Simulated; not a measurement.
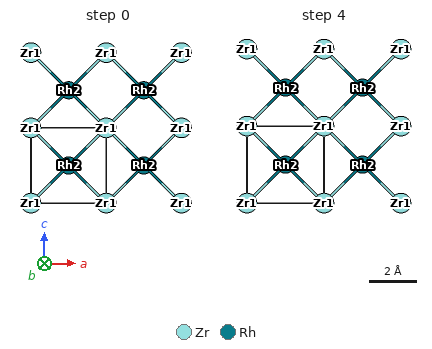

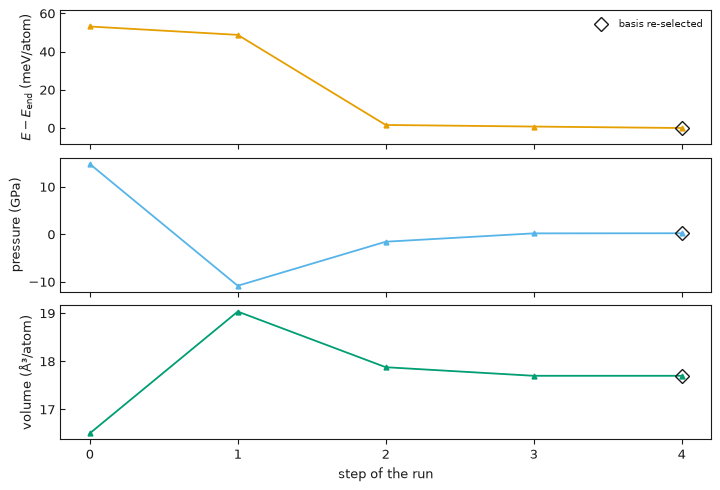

First and last geometry of a relaxation of a crystal of ZrRh (a generated structure, set up in Pm-3m) (coarse preliminary run), with the history of the run. A ball-and-stick model of the cell of the calculation, repeated 2 × 1 × 2 with one cell outlined, seen along the b axis.

Case: Nb → Zr, Ru → Rh on all its sites, cell and atoms relaxed.

Theory: DFT r2SCAN, scalar-relativistic, plane waves, PAW.

Input file:
```yaml
crystal:
  lattice:
    - [3.2077233719, 0.0, 0.0]
    - [0.0, 3.2077233719, 0.0]
    - [0.0, 0.0, 3.2077233719]
  atoms:
    - { symbol: Zr, position: [0.0, 0.0, 0.0] }
    - { symbol: Rh, position: [0.5, 0.5, 0.5] }
basis:
  ecutwfc: 500
kpoints:
  mp_grid: { grid: [6, 6, 6] }
hamiltonian:
  xc: r2scan
scf:
  occupations: { method: gaussian, width: 0.1 }
output:
  forces: true
  stress: true
  eigenvalues: true
relax:
  adjacent_minimum: "off"
  f_tol: 0.05
  max_steps: 60
  cell: { stress_tol: 0.5 }
```

Command:
```bash
dft run input.yaml --threads 1 --pin off --max-ram 2560MiB --backend cpu --events-out ev --progress --plain --runs-dir out
```

What do the curves and the structures tell?

It converged. Over 3 accepted moves (4 points after the start) the energy falls by 53.2 meV per atom. All forces vanish by symmetry, so only the cell relaxes. The pressure goes from 14.83 to 0.24 GPa. The SCF was repeated once at an unchanged geometry on a basis and grid sized afresh for the cell, which shifted the energy by 0.8 meV per atom at most. No atom moves by more than 0.005 Å relative to the cell. The drawn cell changes as follows: a = b = c 3.208 → 3.284 Å (+2.4 %); the volume changes by +7.3 %. Among the contacts that change: Zr1–Zr1 3.208 → 3.284 Å, Zr1–Rh2 2.778 → 2.844 Å. The space group stays Pm-3m (No. 221).

Timing: the r2SCAN cell relaxation behind this (2 atoms in its input) took 9.6 s of wall time on one thread of Arm Neoverse V2, with a peak memory of 0.37 GiB. The host was shared with other jobs. The program was a development build.
